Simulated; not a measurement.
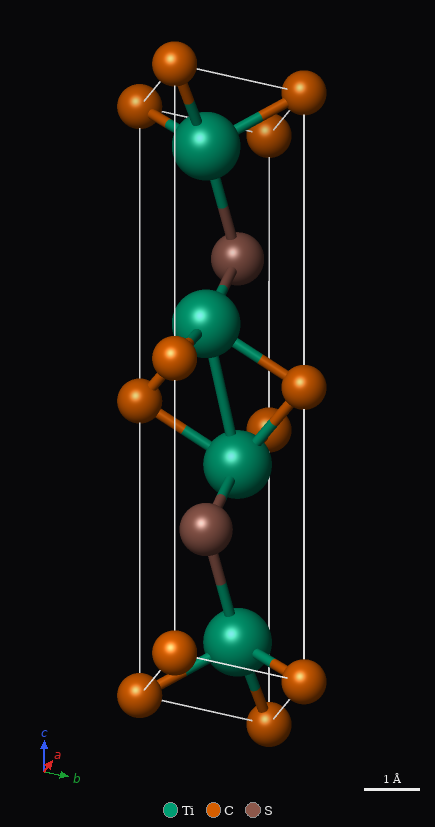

Ball-and-stick drawing of the structure, looking from a general direction. Lines trace the edges of the conventional unit cell.

Bond cut-offs: C–Ti up to 2.72 Å, S–Ti up to 3.16 Å, Ti–Ti up to 2.94 Å (cut-off distances).

**Read off the composition.**

Ti₂CS. The cell holds 4 Ti, 2 C, 2 S, counting shared atoms by their share.

**State the lattice type.**

Primitive hexagonal.

**What space-group symmetry does the structure have?**

P6_3/mmc (No. 194), with Ti on 4f, C on 2a and S on 2d.

The model was built from a structure as deposited in the Crystallography Open Database. Earlier steps of the study may have refined or changed the cell and positions. A calculation with the program used it as input.

The PBE single point behind this (8 atoms in its input) needed 60 s (wall time) on 2 threads of Arm Neoverse V2, with a peak memory of 0.71 GiB. The host was shared with other jobs. The program was a development build.
